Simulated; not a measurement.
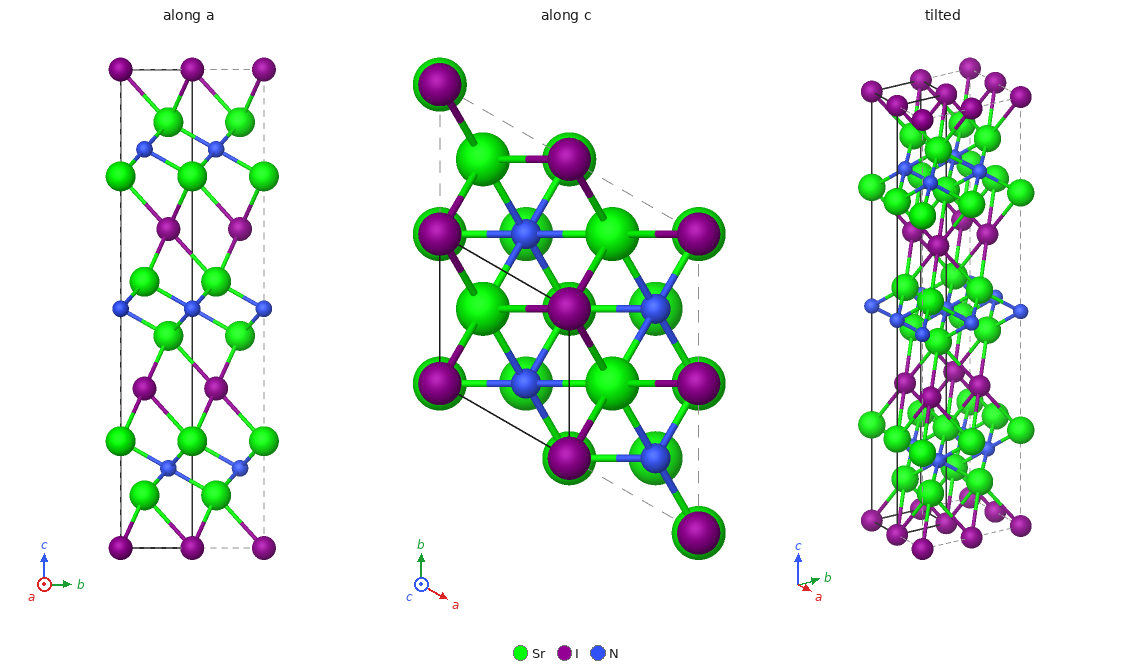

Crystal structure, ball-and-stick style, seen along the a axis, along the c axis and slightly off an axis. The solid frame is a single conventional unit cell within a 2×2×1 block.

- The stoichiometry is Sr₂IN.
- It is rhombohedral (trigonal R), space group R-3m (No. 166).
- In the cell are 6 Sr, 3 I, 3 N, which makes 3 formula units.
- Around each Sr lie three I and three N in a distorted octahedral arrangement. Each I atom has six Sr around it. N bonds to six Sr in a distorted octahedral arrangement.
- The bonds build a three-dimensional framework.

It goes back to a structure listed in the Materials Project. Earlier steps of the study may have refined or changed the cell and positions. It was run through an electronic-structure code as a DFT input.

The run behind this (4 atoms in its input) took 31 s of wall time on one thread (processor not recorded). The program was a development build.
